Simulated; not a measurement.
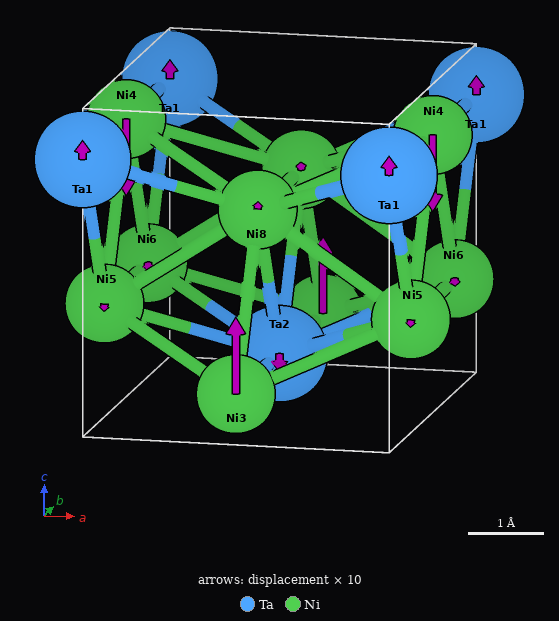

This is a relaxation of a crystal of TaNi$_{3}$ (set up in Pmmn) (coarse preliminary run). The starting structure is drawn; purple arrows show the displacements (the part carried along by the change of the cell is left out), 10 times their true length.

The picture is a ball-and-stick view of the cell of the calculation, seen slightly off an axis.

The calculation used DFT PBE, scalar-relativistic, plane waves, PAW. (plane-wave cutoff 420 eV; k-point mesh 4 × 4 × 4; occupations gaussian; smearing width 0.1 eV; collinear spin; cell and atoms relaxed; force threshold 0.04 eV/Å; at most 70 steps)

> Atoms of which element are displaced furthest, and by how much?

Nickel: up to 0.11 Å, against 0.03 Å for tantalum.

> What happened in the run?

After 3 accepted moves (4 points after the start) the energy has fallen by 93.2 meV per cell of the calculation. The largest force component goes from 0.8 to 0.012 eV/Å. The pressure goes from 1.37 to −0.21 GPa. At 1 point the geometry stayed and the basis and grid were re-selected for the new cell (energy shift of 0.1 meV per cell of the calculation at most each time). The largest moves relative to the cell, 0.11 Å, are those of Ni atoms. By element the largest moves are Ni 0.11 Å, Ta 0.03 Å. Cell: a 4.250 → 4.251 Å (0.0 %), b 5.114 → 5.108 Å (−0.1 %), c 4.542 → 4.563 Å (+0.5 %). Volume +0.4 %. Near-neighbour distances that change, for instance: Ni–Ni 2.606 → 2.700 Å, Ni–Ni 2.606 → 2.532 Å, Ni–Ta 2.549 → 2.599 Å, Ni–Ta 2.606 → 2.647 Å. The space group stays Pmmn (No. 59). The program noted that the starting moments weren't kept.

Run time: the PBE cell relaxation behind this (8 atoms in its input) took 42 s (wall time) on 4 threads of Intel Xeon 6975P-C (Granite Rapids), with a peak memory of 0.79 GiB. Command: `dft run input.yaml --threads 4 --pin off --max-ram 8192MiB --backend cpu --events-out ev --progress --plain --runs-dir out`. The host was shared, and the program was a development build.
